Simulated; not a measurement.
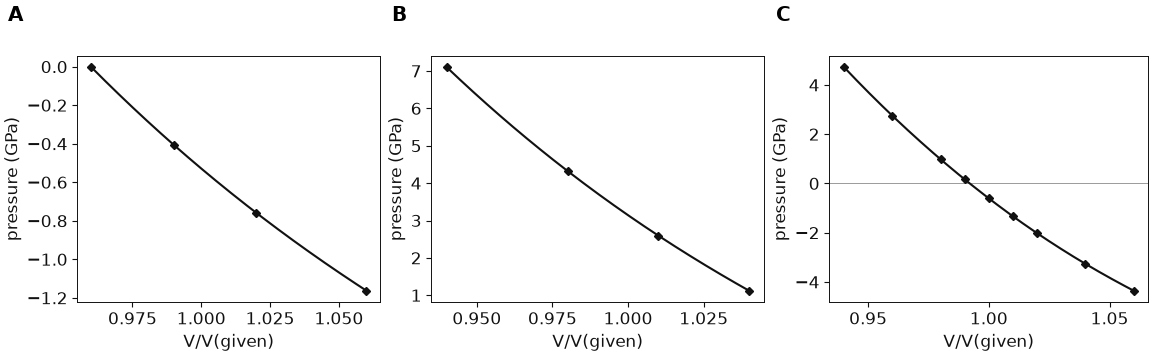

Each panel shows the pressure against V/V(given) for one of these solids: Al, Fm-3m (No. 225), 16.6 Å³/atom; Li, R-3m (No. 166), 21.1 Å³/atom; Te, P3_121 (No. 152), 34.0 Å³/atom.

Method: periodic Kohn-Sham DFT of a crystal at fixed atoms, scaled to the stated factor times the given cell; pressure positive in compression, energy less spherical unpolarised free atoms. Level: PBE.

Which panel belongs to which solid?

Answer. A is Li (pressure from −1.163 GPa to −0.002 GPa); B is Te (pressure from 1.122 GPa to 7.105 GPa); C is Al (pressure from −4.357 GPa to 4.726 GPa).

For Li, limits of the calculation: no gap: field gradients move with the k mesh; the volumes run don't bracket the minimum of the energy, so any equilibrium value is extrapolated; the atomic fractions, and in a volume scan the shape, are frozen while scaling, which makes layered, chain and framework solids too stiff.

For Te, limits of the calculation: field gradient without spin-orbit coupling on heavy atoms; no spin-orbit coupling on heavy atoms; small gap, it may come from the mesh; the volumes run don't bracket the minimum of the energy, so any equilibrium value is extrapolated; the atomic fractions, and in a volume scan the shape, are frozen while scaling, which makes layered, chain and framework solids too stiff.

Time and hardware: 17 timed runs behind this took 0.91 to 10 s of wall time each (median 4.1 s), on one thread of various Arm Neoverse and Intel Xeon processors. Launch command of the longest: `dft run input.yaml --threads 1 --pin off --max-ram 4096MiB --backend cpu --events-out ev --progress --plain --runs-dir out`. The hosts were shared, and the program was a development build.
